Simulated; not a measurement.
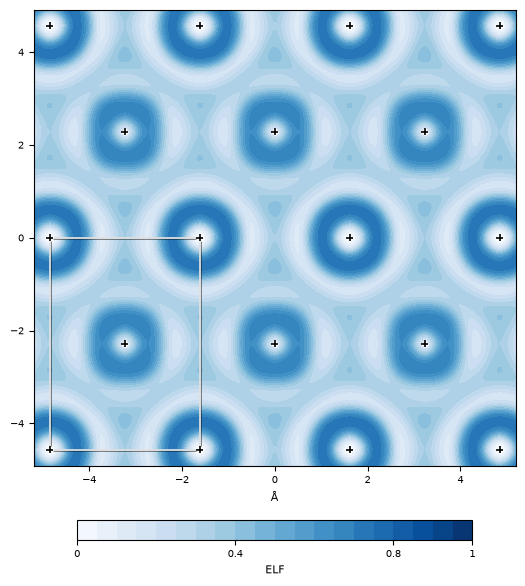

The ELF on a plane through atoms (crosses mark nuclei in the plane).

All numbers below come from an electronic-structure code, Kohn-Sham DFT of a periodic cell, PBEsol, built-in PAW.

Candidates:
A. RhPb, a = 5.68 Å, b = 5.68 Å, c = 4.43 Å, α = 90.00°, β = 90.00°, γ = 120.00°. Space group P6/mmm.
B. Ag, a = 2.97 Å, b = 2.97 Å, c = 4.85 Å, α = 90.00°, β = 90.00°, γ = 120.00°. Space group P6₃/mmc; computed pressure about −9 GPa in this cell.
C. TaRu, a = 3.23 Å, b = 3.23 Å, c = 3.23 Å, α = 90.00°, β = 90.00°, γ = 90.00°. Space group Pm-3m; computed pressure about −19 GPa in this cell.

Question: Which candidate gave the map?

Answer: Candidate C: TaRu on the (110) plane of the conventional cell, which holds Ta and Ru. Ta–Ru (2.80 Å): the ELF is about 0.30 at the midpoint.

Time and hardware: 3 timed runs behind this (PBEsol single point; inputs of 2 to 6 atoms) took 2 to 13 s of wall time each, on one thread of Intel Xeon at 2.3 GHz. The hosts were shared with other jobs. The program was a development build.
